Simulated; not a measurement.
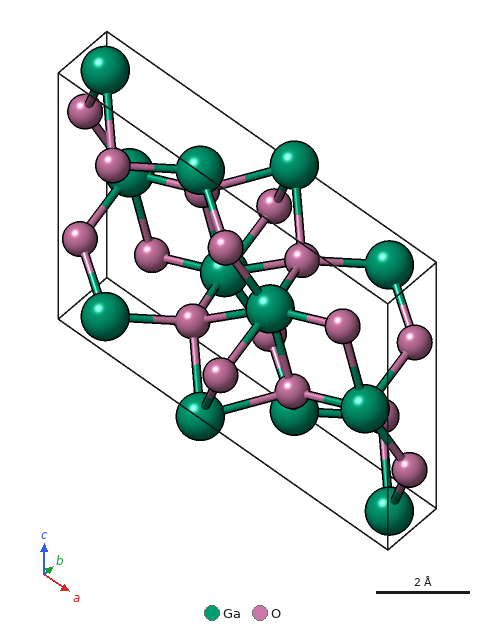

The image is a ball-and-stick drawing of a crystal, viewed slightly off an axis. Atoms at the boundary of the conventional unit cell (the box) are drawn once for each face, edge or corner they touch.

Cell parameters: a = 8.760 Å, b = 5.057 Å, c = 5.436 Å, α = 90.00°, β = 123.35°, γ = 90.00°.

Bonding distances used: Ga–O up to 2.44 Å (cut-off distances).

The composition is Ga2O3.

What are the crystal system and the lattice centring?

Base-centred monoclinic.

Describe the environment of the O atoms.

Four Ga at about 1.9 to 2.1 Å.

Describe the bonded network.

The bonds build a three-dimensional framework.

The starting point was a structure as deposited in the Crystallography Open Database. The cell was then strained or its atoms displaced on purpose. The program was used for an electronic-structure calculation on it.

Cost: the PBE single point behind this (10 atoms in its input) took 22 s on 2 threads of Intel Xeon at 2.5 GHz (Skylake/Cascade Lake), with a peak memory of 0.59 GiB. The host was shared with other jobs. The program was a development build.
